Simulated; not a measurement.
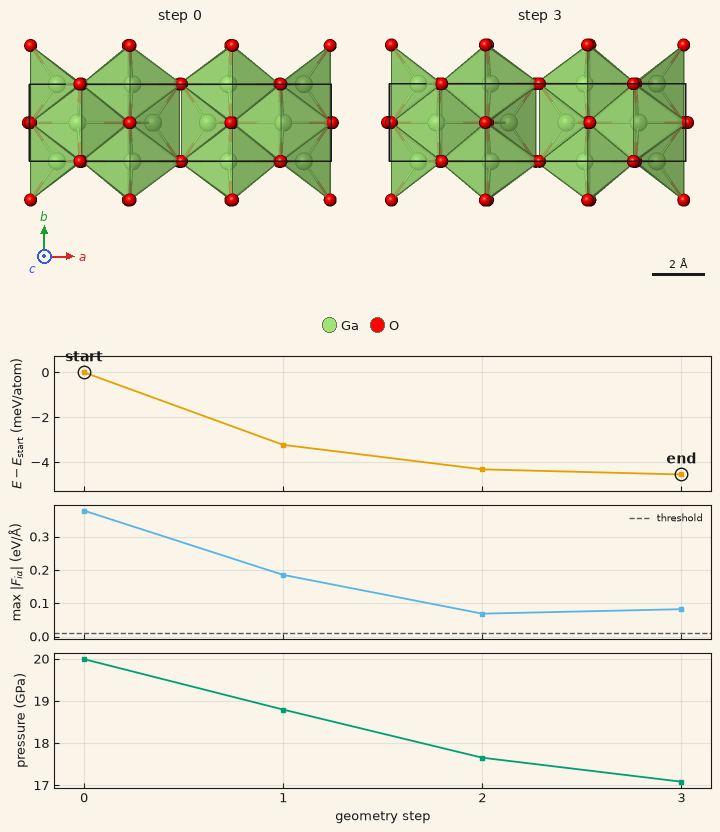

First and last geometry of a relaxation of a crystal of Ga₂O₃ (set up in C2/m), with the history of the run. A polyhedral model of the conventional cell (2 times the calculation's cell), seen along the c axis. Lengths and directions refer to the drawn axes.

Case: volume × 0.91, shape and atoms relaxed.

These are results of an electronic-structure code, DFT PBE, scalar-relativistic, plane waves, PAW, not measurements. (plane-wave cutoff 420 eV; k-point mesh 10 × 10 × 6; occupations gaussian; smearing width 0.02 eV; no spin polarisation; cell relaxed at fixed volume; force threshold 0.01 eV/Å; at most 30 steps)

Question: Did the run converge, and what did it change?

Answer: The run was cut off at its time limit before it had confirmed the relaxation, so the last structure need not be the relaxed one. The energy falls by 4.5 meV per atom in 3 geometry steps. Largest force component: 0.38 eV/Å at the start, 0.082 eV/Å at the end. The pressure goes from 19.99 to 17.09 GPa. The largest moves relative to the cell, 0.11 Å, are those of O atoms. By element the largest moves are O 0.11 Å, Ga 0.07 Å. The drawn cell changes at constant volume: a 12.034 → 11.832 Å (−1.7 %), b 2.992 → 3.006 Å (+0.5 %), c 5.703 → 5.784 Å (+1.4 %), β 103.6° → 104.1°. Among the contacts that change: Ga–O 1.914 → 1.938 Å, Ga–O 1.810 → 1.827 Å, Ga–O 1.981 → 1.997 Å, Ga–O 2.038 → 2.028 Å. Among the angles between lasting bonds that change: Ga–O–Ga 114.8° → 108.8°, O–Ga–O 119.0° → 123.3°, Ga–O–Ga 122.3° → 124.9°. The space group stays C2/m (No. 12).

The PBE fixed-volume relaxation behind this (10 atoms in its input) was stopped at its time limit after 2.1 min of wall time on 2 threads of Intel Xeon Platinum 8488C (Sapphire Rapids), with a peak memory of 0.92 GiB. Launch command: `dft run input.yaml --threads 2 --pin off --max-ram 5120MiB --backend cpu --events-out ev --progress --plain --runs-dir out`. The host was shared, and the program was a development build.
